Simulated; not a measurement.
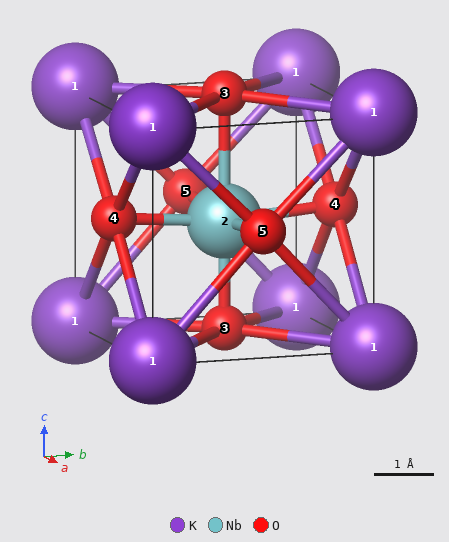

Figure 1. The structure (ball-and-stick view of the cell of the calculation, seen slightly off an axis; atoms are numbered from 1 in the order of the input). An atom can appear more than once, as a periodic image.

# KNbO3: single-point calculation

KNbO3 (P4mm, 5 atoms in the cell), computed with DFT r2SCAN, scalar-relativistic, plane waves, PAW, no spin polarisation.

The structure derives from an entry of the Crystallography Open Database. Figures and captions count atoms from 1; the log counts them from 0 in places.

**Input**
```yaml
crystal:
  lattice:
    - [3.9959989938, 0.0, 0.0]
    - [0.0, 3.9959989938, 0.0]
    - [0.0, 0.0, 4.062998977]
  atoms:
    - { symbol: K, position: [0.0, 0.0, 0.018] }
    - { symbol: Nb, position: [0.5, 0.5, 0.5] }
    - { symbol: O, position: [0.5, 0.5, 0.044] }
    - { symbol: O, position: [0.5, 0.0, 0.54] }
    - { symbol: O, position: [0.0, 0.5, 0.54] }
basis:
  ecutwfc: 500
  ecutrho_ratio: 4
kpoints:
  mp_grid: { grid: [8, 8, 8] }
hamiltonian:
  xc: r2scan
scf:
  occupations: { method: gaussian, width: 0.05 }
output:
  forces: true
  stress: true
  eigenvalues: true
```

Machine: 8 threads of Arm Neoverse V1, 112 GiB of memory available, shared host.

Launched with:
```bash
dft run input.yaml --threads 8 --pin off --max-ram 15360MiB --backend cpu --events-out ev --progress --plain --runs-dir out
```

**The program's output**
```
Engine: dft, aarch64-unknown-linux-gnu
Pseudopotentials: kind: paw
Pseudopotential: K, paw, valence charge 9, recommended cutoff 500 eV (meta_gga), K.paw
Pseudopotential: Nb, paw, valence charge 13, recommended cutoff 500 eV (meta_gga), Nb.paw
Pseudopotential: O, paw, valence charge 6, recommended cutoff 500 eV (meta_gga), O.paw
Functional definition: r2SCAN
  parameter k0 = 0.174
  parameter k1 = 0.065
  parameter a1 = 4.9479
  exchange = r2scan_x(k0 = k0, k1 = k1, a1 = a1)
  correlation = r2scan_c
Crystal: 5 atoms, lattice volume = 64.878 Å³
Basis set: ecut = 500 eV, 1671 PW (Γ), exchange–correlation on 120×120×120 points (64 copies of the dense FFT grid, shifted against one another)
Bands: 25, of which v1, the nominal top of the filled ones, is band 20 counted from 1 (19 counted from 0)
Symmetry: 8 space group operations
Space group: P4mm (ITA 99), of the structure as read, at distance tolerance 4.0e-5 Å
k-points: 75 of 512 (time reversal used)
Non-local potential: K, projectors of the file, l = 0: 3, l = 1: 2, l = 2: 2
Non-local potential: Nb, projectors of the file, l = 0: 3, l = 1: 2, l = 2: 2, l = 3: 1
Non-local potential: O, projectors of the file, l = 0: 2, l = 1: 2, l = 2: 1
PAW form: soft (Blöchl's): semilocal exchange-correlation on the pseudo side does not see the compensation charge
PAW frozen core: K, regenerated for the run's functional (the file was generated under x = pbe(κ = 0.804, μ = 0.2195149727645171), c = pbe(β = 0.06672455060314922))
PAW frozen core: Nb, regenerated for the run's functional (the file was generated under x = pbe(κ = 0.804, μ = 0.2195149727645171), c = pbe(β = 0.06672455060314922))
PAW frozen core: O, regenerated for the run's functional (the file was generated under x = pbe(κ = 0.804, μ = 0.2195149727645171), c = pbe(β = 0.06672455060314922))
PAW one-centre angular grid: K, 302 points (default); XC on 160 Gauss nodes
PAW one-centre angular grid: Nb, 590 points (default); XC on 160 Gauss nodes
PAW one-centre angular grid: O, 302 points (default); XC on 160 Gauss nodes
Initial density: superposition of atomic densities (neutral atoms: chi_scale 0, normalization atom), corrected by the library's trained network
Initial wavefunctions: pseudopotential atomic-orbital guess
Functional: x = r2scan, c = r2scan; τ floored in thin density (d = 2e-4 eV/Å³)
SCF iter   1: F=—  HF=-7817.916119 eV  |F-HF|=—  |Δ(HF+E_count)|=         —  Δρ=1.56e-2  dr2=2.22e-1  dr2_τ=2.71e-1  ethr=1.77e-3  ⟨swp⟩=6.2  Hψ=8582  notcnv=0
preconditioner: auto → Resta (q_TF=auto, 2.517 Å⁻¹)  ε∞=4.6  [insulator: Δε(μ)=2.368 eV  Ē_g=13.399 eV  σ=0.050 eV  W_gap=1.00  n_scr=18 (ndim 8)  ℏωp=25.3 eV  f_vac=0.016  D(μ)=0.00/eV (n_scr^D=0)  ε∞_Penn≈4.6]
SCF iter   2: F=—  HF=-7817.932341 eV  |F-HF|=—  |Δ(HF+E_count)|=   1.62e-2  Δρ=7.38e-3  dr2=1.27e-2  dr2_τ=1.35e-2  ethr=5.56e-4  ⟨swp⟩=2.1  Hψ=3732  notcnv=0  defer=75
SCF iter   3: F=—  HF=-7817.931047 eV  |F-HF|=—  |Δ(HF+E_count)|=   1.29e-3  Δρ=2.90e-3  dr2=3.12e-3  dr2_τ=2.99e-4  ethr=3.18e-5  ⟨swp⟩=2.0  Hψ=3125  notcnv=0
automatic band count: iteration 3 solves 24 bands in place of 25: the levels show a gap, and the empty bands left out lie too high to hold charge; the band table lists the bands solved (type scf.n_extra_bands for more)
SCF iter   4: F=—  HF=-7817.930714 eV  |F-HF|=—  |Δ(HF+E_count)|=   3.34e-4  Δρ=1.09e-3  dr2=3.85e-4  dr2_τ=4.37e-5  ethr=7.81e-6  ⟨swp⟩=1.9  Hψ=1898  notcnv=0
SCF iter   5: F=—  HF=-7817.930717 eV  |F-HF|=—  |Δ(HF+E_count)|=   3.30e-6  Δρ=3.08e-4  dr2=4.70e-5  dr2_τ=6.39e-6  ethr=9.62e-7  ⟨swp⟩=2.3  Hψ=2757  notcnv=0
SCF iter   6: F=—  HF=-7817.930711 eV  |F-HF|=—  |Δ(HF+E_count)|=   6.01e-6  Δρ=5.55e-5  dr2=2.03e-6  dr2_τ=2.48e-7  ethr=1.18e-7  ⟨swp⟩=2.1  Hψ=2621  notcnv=0
SCF iter   7: F=—  HF=-7817.930712 eV  |F-HF|=—  |Δ(HF+E_count)|=   9.66e-7  Δρ=1.39e-5  dr2=1.26e-7  dr2_τ=2.01e-8  ethr=5.06e-9  ⟨swp⟩=2.9  Hψ=3474  notcnv=0
SCF iter   8: F=-7817.930712 eV  HF=-7817.930712 eV  |F-HF|=9.07e-10  |Δ(HF+E_count)|=   3.80e-8  Δρ=2.62e-6  dr2=6.42e-9  dr2_τ=4.57e-10  ethr=2.50e-10  ⟨swp⟩=4.4  Hψ=6273  notcnv=0
SCF 1 converged in 8 iterations: F = -7817.930712 eV  dr2 = 6.42e-9
  greatest PAW one-centre occupation: 1.001 electrons in one spin orbital (limit 2), on the Nb atom at site 1 (counted from 0), in its partial waves of l = 0
```

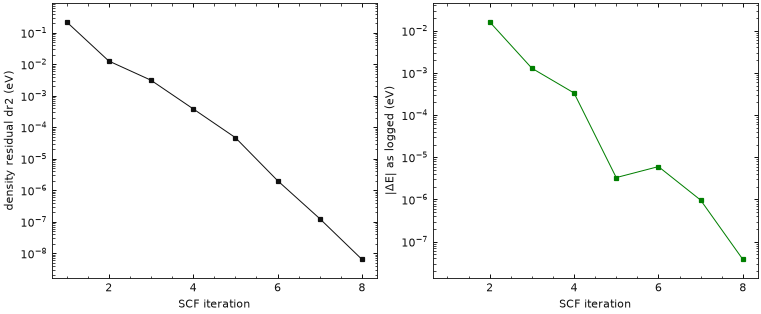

Figure 2. Convergence of the self-consistent field: density residual dr2 and size of the energy change against the SCF iteration. The residual falls at every step.

```
SCF converged after 8 iterations
Free energy (F): -7817.930712 eV
Harris-Foulkes:  -7817.930712 eV  (|F-HF|=9.07e-10)
Internal energy: -7817.930712 eV  (E = F + TS)
E sigma→0 (E₀):  -7817.930712 eV
Fermi energy:    8.949671 eV
--- Per-component energies (eV) ---
  E_band       = -262.671160
  E_kinetic    = 1176.935512
  E_local      = -2400.732030  (includes V_loc(G=0)·N_el)
  E_nonlocal   = 267.781987
  E_hartree    = 815.263022
  E_xc         = -525.826730
  E_vxc        = -742.314071  (∫ρ·V_xc dr)
  E_paw        = -4355.731743  (= ΣΔE_a)
  E_vpaw       = -241.019483  (= ΣTr[D̂ρ^β])
  E_aug_tail   = 0.003035  (compensation charges beyond the density's cutoff)
  E_vtau       = 46.146170  (kinetic-family band-sum trace: ∫τ·v_τ [+ j·A + Jᵃ·Aᵃ] dr)
  E_ewald      = -2795.139326
  E_core_change = -0.484439  (= ΣΔE_core)
  E_smearing   = -0.000000  (= −TS)
  E_closure    = -0.000000  (closes the sum)
  Σ components = -7817.930712   (vs F -7817.930712, Δ=0.00e0)
--- Forces (eV/Å), atoms counted from 1 ---
  atom   1  K     -0.00000000     0.00000000    -0.02814869
  atom   2  Nb    -0.00000000     0.00000000     0.07052846
  atom   3  O      0.00000000     0.00000000     0.02991915
  atom   4  O      0.00000000     0.00000000    -0.03603921
  atom   5  O      0.00000000     0.00000000    -0.03603921
  max |Σ_I F_I| component: 2.20e-4 eV/Å
--- Stress (GPa, compression-positive) ---
       -1.651127       0.000000      -0.000000
        0.000000      -1.651127       0.000000
       -0.000000       0.000000       0.934436
  P = ⅓ Tr σ = -0.7893 GPa (-7.893 kbar)
--- Band table (eV; the first three rows and the last of 75) ---
  k-point 0: bands = ["-48.6797", "-24.1312", "-23.9820", "-23.9820", "-20.5411", "-10.2454", "-9.8405", "-9.8045", "-3.3180", "-3.3168", "-3.3168", "5.5953", "5.6238", "5.6238", "6.3149", "6.3149", "6.7471", "6.8471", "7.0881", "7.0881", "9.9329", "10.5719", "10.5719", "13.7806"]
  k-point 1: bands = ["-48.6795", "-24.1503", "-23.9814", "-23.9814", "-20.5375", "-10.2034", "-9.8018", "-9.7684", "-3.3124", "-3.3124", "-3.2987", "5.1601", "5.5385", "5.5385", "6.2015", "6.2015", "6.5970", "6.6845", "7.1008", "7.1008", "9.9474", "10.8751", "10.8751", "13.7840"]
  k-point 2: bands = ["-48.6788", "-24.1959", "-23.9800", "-23.9800", "-20.5289", "-10.1705", "-9.7954", "-9.5103", "-3.3018", "-3.3018", "-3.2517", "4.0921", "5.3114", "5.3114", "6.0268", "6.0268", "6.2365", "6.5391", "7.1069", "7.1069", "9.9830", "11.5806", "11.5806", "13.7913"]
  k-point 74: bands = ["-48.6731", "-24.2446", "-24.1238", "-24.1238", "-20.4919", "-9.0220", "-8.8316", "-8.8316", "-3.5545", "-3.5545", "-3.5264", "2.5287", "2.5837", "3.4215", "3.9978", "3.9978", "4.0093", "7.7394", "7.7394", "7.9664", "13.5883", "13.5883", "13.6213", "17.2295"]
```

**Summary**

| quantity | value |
| --- | --- |
| outcome | converged |
| space group (tolerance 0.01 Å) | P4mm (99) |
| electrons treated | 40 |
| free energy | −7817.9307 eV |
| Fermi energy | 8.950 eV |
| gap on the k-point mesh | 1.97 eV |
| pressure | −0.79 GPa |
| largest force (length of the vector) | 0.071 eV/Å |
| wall time | 4.3 s (CPU time 29 s) |
| peak memory | 0.55 GiB |
